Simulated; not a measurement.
# Run report: Cu2O, single-point calculation (part 1 of 2)

Cu2O (Pn-3m, 6 atoms in the cell), computed with DFT r2SCAN+U, scalar-relativistic, plane waves, PAW, Ueff = 4 eV on Cu d, spin-polarised.

The structure derives from an entry of the Crystallography Open Database. Figures and captions count atoms from 1; the log counts them from 0 in places.

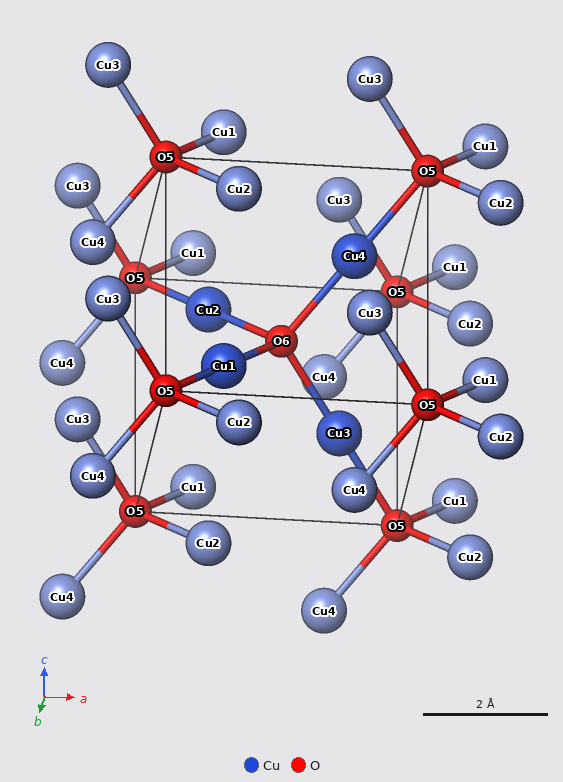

The structure as given in the input (ball-and-stick view of the cell of the calculation, seen at an oblique angle; neighbours outside the cell are drawn fainter; atoms are numbered from 1 in the order of the input). An atom can appear more than once, as a periodic image. Near neighbours in the periodic cell (some may lie outside the picture): Cu has 2 O at 1.84 Å; O has 4 Cu at 1.84 Å.

## Key numbers

| quantity | value |
| --- | --- |
| outcome | converged |
| space group (tolerance 0.01 Å) | Pn-3m (224) |
| electrons treated | 88 |
| free energy | −27657.6905 eV |
| Fermi energy | 10.593 eV |
| gap on the k-point mesh | 1.03 eV |
| net moment of the cell | 0.00 μB |
| integrated absolute moment | 0.00 μB |
| pressure | 1.26 GPa |
| largest force (length of the vector) | under 0.001 eV/Å |
| hardware | 2 threads of Intel Xeon (Granite Rapids), 32 GiB of memory available, shared host |
| wall time | 6.6 s (CPU time 13 s) |
| peak memory | 0.64 GiB |

## Notes

The electronic state found may not be the lowest one. Warnings of the run: some starting moments were not kept; the state was not tested for a lower one.

## The input
```yaml
crystal:
  lattice:
    - [4.26, 0.0, 0.0]
    - [0.0, 4.26, 0.0]
    - [0.0, 0.0, 4.26]
  atoms:
    - { symbol: Cu, position: [0.25, 0.25, 0.25], spin: 1.0 }
    - { symbol: Cu, position: [0.25, 0.75, 0.75], spin: 1.0 }
    - { symbol: Cu, position: [0.75, 0.75, 0.25], spin: 1.0 }
    - { symbol: Cu, position: [0.75, 0.25, 0.75], spin: 1.0 }
    - { symbol: O, position: [0.0, 0.0, 0.0] }
    - { symbol: O, position: [0.5, 0.5, 0.5] }
basis:
  ecutwfc: 500
kpoints:
  mp_grid: { grid: [4, 4, 4] }
hamiltonian:
  xc: r2scan
  hubbard: { sites: [{ species: Cu, l: d, u_eff: 4.0 }] }
scf:
  occupations: { method: gaussian, width: 0.1 }
  lower_state_search: "off"
output:
  forces: true
  stress: true
  eigenvalues: true
  populations: true
magnetization:
  spin_polarized: true
```

Launched with:
```bash
dft run input.yaml --threads 2 --pin off --max-ram 5120MiB --backend cpu --events-out ev --progress --plain --runs-dir out
```

## Output
```
Cu: projections on atomic orbitals take those of the free atom [Ne] 3s2 3p6 3d10 4s1, of charge +0.00 (hamiltonian.pseudopotentials.projection_atoms); the dataset's partial waves leave at most 2.0e-6 of an orbital's norm unspanned inside its sphere
O: projections on atomic orbitals take those of the free atom [He] 2s2 2p4, of charge +0.00 (hamiltonian.pseudopotentials.projection_atoms); the dataset's partial waves leave at most 1.9e-8 of an orbital's norm unspanned inside its sphere
Engine: dft, x86_64-unknown-linux-gnu
Pseudopotentials: kind: paw
Pseudopotential: Cu, paw, valence charge 19, recommended cutoff 500 eV (meta_gga), Cu.paw
Pseudopotential: O, paw, valence charge 6, recommended cutoff 500 eV (meta_gga), O.paw
Functional definition: r2SCAN
  parameter k0 = 0.174
  parameter k1 = 0.065
  parameter a1 = 4.9479
  exchange = r2scan_x(k0 = k0, k1 = k1, a1 = a1)
  correlation = r2scan_c
Crystal: 6 atoms, lattice volume = 77.309 Å³
Basis set: ecut = 500 eV, 1935 PW (Γ), exchange–correlation on 128×128×128 points (64 copies of the dense FFT grid, shifted against one another)
Bands: 56, of which v1, the nominal top of the filled ones, is band 44 counted from 1 (43 counted from 0)
Symmetry: 48 space group operations
Space group: Pn-3m (ITA 224), of the structure as read, at distance tolerance 4.3e-5 Å
Magnetic group: BNS 224.110 (UNI 1612), of the structure as read, at distance tolerance 4.3e-5 Å
k-points: 10 of 64
Non-local potential: Cu, projectors of the file, l = 0: 3, l = 1: 2, l = 2: 3, l = 3: 1
Non-local potential: O, projectors of the file, l = 0: 2, l = 1: 2, l = 2: 1
PAW form: soft (Blöchl's): semilocal exchange-correlation on the pseudo side does not see the compensation charge
PAW frozen core: Cu, regenerated for the run's functional (the file was generated under x = pbe(κ = 0.804, μ = 0.2195149727645171), c = pbe(β = 0.06672455060314922))
PAW frozen core: O, regenerated for the run's functional (the file was generated under x = pbe(κ = 0.804, μ = 0.2195149727645171), c = pbe(β = 0.06672455060314922))
PAW one-centre angular grid: Cu, 590 points (default); XC on 160 Gauss nodes
PAW one-centre angular grid: O, 302 points (default); XC on 160 Gauss nodes
Initial density: superposition of atomic densities (chi_scale 0.1, normalization cell, long waves kept (reshape's long-wave potential 0.00 eV rms))
Starting moments: Σ|m| = 4 μB on 4 of 6 sites
Initial wavefunctions: pseudopotential atomic-orbital guess
Functional: x = r2scan, c = r2scan; τ floored in thin density (d = 2e-4 eV/Å³)
iter 1 solved again at ethr=1.85e-3 eV; its pass at ethr=3.10e-3 eV (dr2=1.63e0 eV) is discarded
```
